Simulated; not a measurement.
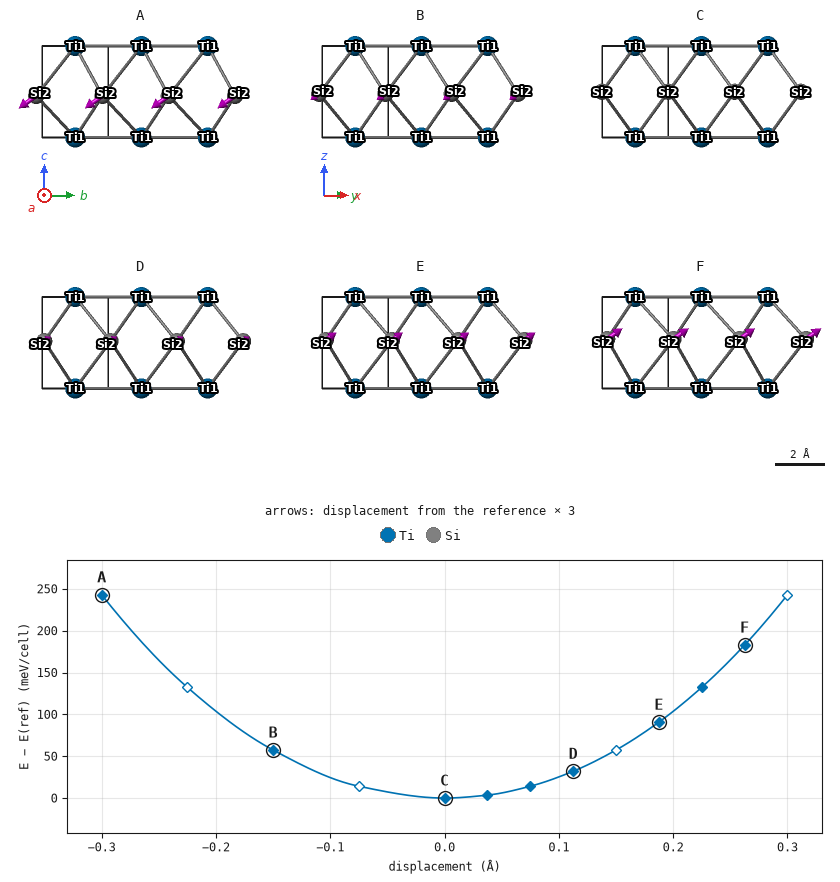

Energy scan for a crystal of TiSi (Cmmm), in which the whole Si sublattice is shifted rigidly, along Cartesian [1 1 1], all else fixed. The lettered frames are marked on the plot. Hollow markers are points alike by symmetry, not computed again. The picture is a ball-and-stick view of the cell of the calculation, repeated 3 × 3 × 1 with one cell outlined, seen along the a axis. Purple arrows: displacements from the reference.

Computed with DFT PBE, scalar-relativistic, plane waves, PAW. Settings: plane-wave cutoff 420 eV; k-point mesh 18 × 18 × 12; occupations gaussian; smearing width 0.15 eV; no spin polarisation. Energies (free energies at the smearing named) are counted from the cell as listed in its source, which wasn't relaxed.

**What does the scan show?**

The lowest computed point lies at the displacement 0.00 Å (0.0 meV/cell). A fit over the points gives a curvature at zero of about 5 eV/Å² per cell. The well is symmetric. At the highest point the shortest interatomic distance is 2.39 Å, against 2.63 Å in the reference. The distortion takes the space group from Cmmm to P1.

The computed points:

| displacement (Å) | E − E(ref) (meV/cell) |
| --- | --- |
| −0.3000 | 242.8 |
| −0.2250 | 132.3 |
| −0.1500 | 57.4 |
| −0.0750 | 14.1 |
| 0.0000 | 0.0 |
| 0.0375 | 3.5 |
| 0.0750 | 14.1 |
| 0.1125 | 32.0 |
| 0.1500 | 57.4 |
| 0.1875 | 90.7 |
| 0.2250 | 132.3 |
| 0.2625 | 182.8 |
| 0.3000 | 242.8 |

Points that are alike by symmetry were computed once.

Cost: 9 of the runs behind this (PBE single point; inputs of 2 atoms) needed 16 to 94 s of wall time each (median 62 s), on one thread of Arm Neoverse V1. Launch command: `dft run input.yaml --threads 1 --pin off --max-ram 2560MiB --backend cpu --events-out ev --progress --plain --runs-dir out`. The hosts were shared, so the times are rough. The program was a development build.
